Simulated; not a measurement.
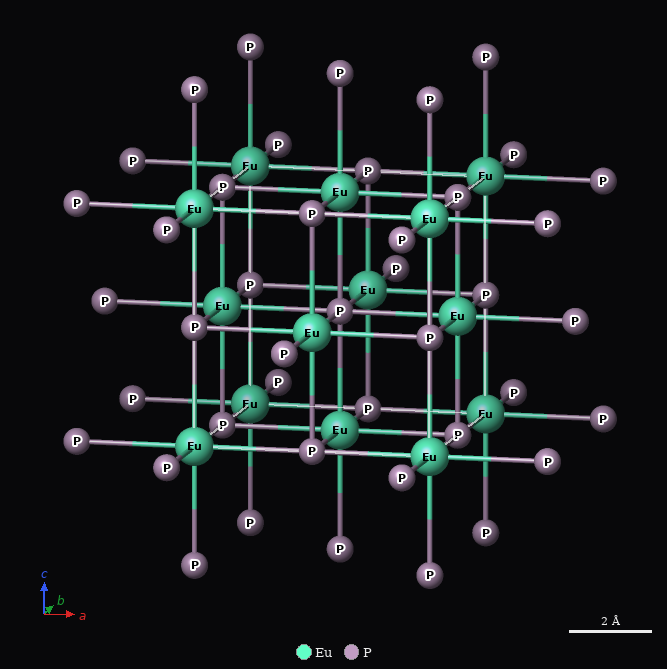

An orthographic ball-and-stick view of the structure, slightly off an axis. The conventional unit cell is drawn as a box. Some atoms of the next cells are drawn as well. Cell: a = 5.916 Å, b = 5.916 Å, c = 5.916 Å, α = 90.00°, β = 90.00°, γ = 90.00°.

- Formula: EuP.
- It belongs to space group Fm-3m (No. 225) and has a face-centred cubic lattice.
- It belongs to the family called rock salt (NaCl type).
- The cell has 8 atoms, namely 4 Eu, 4 P.
- Each Eu atom is coordinated by six P in an octahedral arrangement at about 3.0 Å. Around each P lie six Eu in an octahedral arrangement at about 3.0 Å.
- The bonds build a three-dimensional framework.

It derives from a structure listed in the Materials Project. Earlier steps of the study may have refined or changed the cell and positions. It went into a calculation with the program.

Run time: the run behind this (4 atoms in its input) needed 2.8 min (wall time) on 2 threads of Arm Neoverse V2, with a peak memory of 1.1 GiB. The host was shared with other jobs. The program was a development build.
